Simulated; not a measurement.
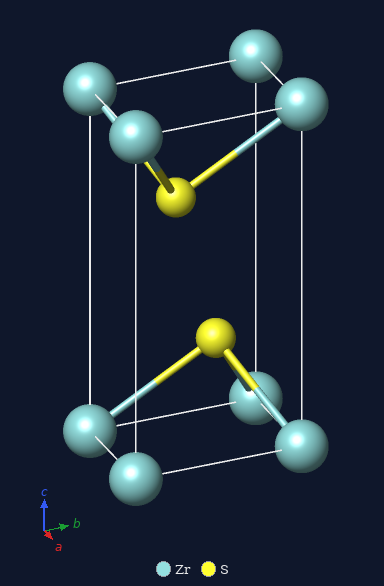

This ball-and-stick model is shown slightly off an axis. One conventional unit cell is framed, with atoms on its boundary repeated. Cell: a = 3.63 Å, b = 3.63 Å, c = 5.72 Å, α = 90.00°, β = 90.00°, γ = 120.00°.

Origin of the cell: a structure listed in the Materials Project. Earlier steps of the study may have refined or changed the cell and positions. The program was used for an electronic-structure calculation on it.

Characterise what is shown.

Answer. The structure is one of ZrS₂. Its lattice is primitive hexagonal, its space group P-3m1 (No. 164). In terms of structure types, this is cadmium iodide (CdI₂, 1T) type. With Z = 1, the cell contains 1 Zr, 2 S. Around each Zr lie six S in an octahedral arrangement at about 2.6 Å. S bonds to three Zr in a trigonal pyramidal arrangement at about 2.6 Å. Some metal-metal contacts may not be counted. The contacts within bonding distance build ZrS2 layers parallel to (001).

Calculation details: DFT PBEsol, scalar-relativistic, plane waves, PAW; a kinetic-energy cutoff of 420 eV, Brillouin-zone sampling on a 12×12×6 mesh, Gaussian smearing of 0.02 eV, no spin polarisation.

Metal or not?

Answer. A semiconductor at this level, with a gap of 0.58 eV, indirect.

How charged are the atoms, by the Bader scheme?

Answer. Zr +2.03 e; S -1.01 e.

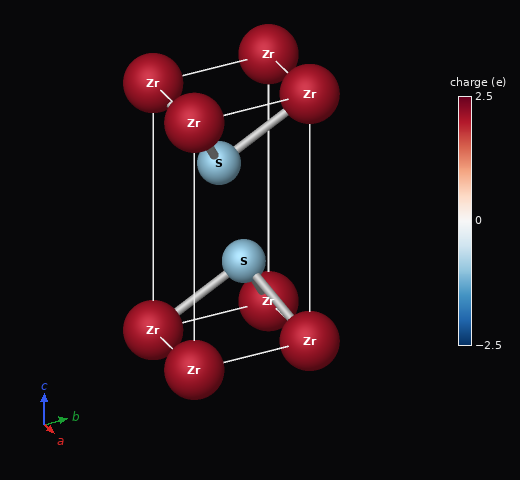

The atoms coloured by those charges. The run's cell of 3 atoms is drawn.

Is the structure in equilibrium?

Answer. No. The largest force is 0.16 eV/Å, on S. The pressure is -0.7 GPa, so the cell would contract.

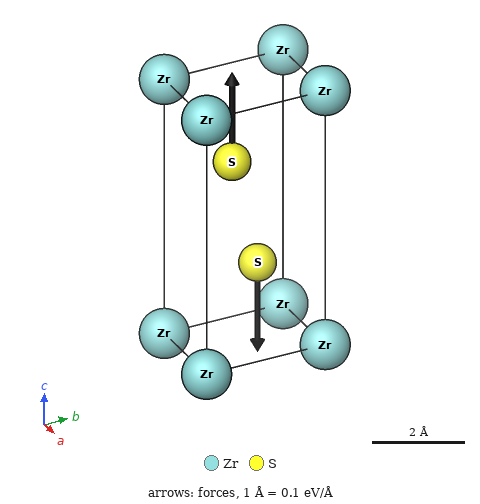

The forces as arrows. The run's cell of 3 atoms is drawn.

Cost: a run of the PBEsol single point behind this (3 atoms in its input) took 54 s of wall time on one thread of Intel Xeon Platinum 8259CL (Skylake/Cascade Lake), with a peak memory of 0.53 GiB. The command was `dft run input.yaml --threads 1 --pin off --max-ram 2560MiB --backend cpu --events-out ev --progress --plain --runs-dir out`. The host was shared, and the program was a development build.
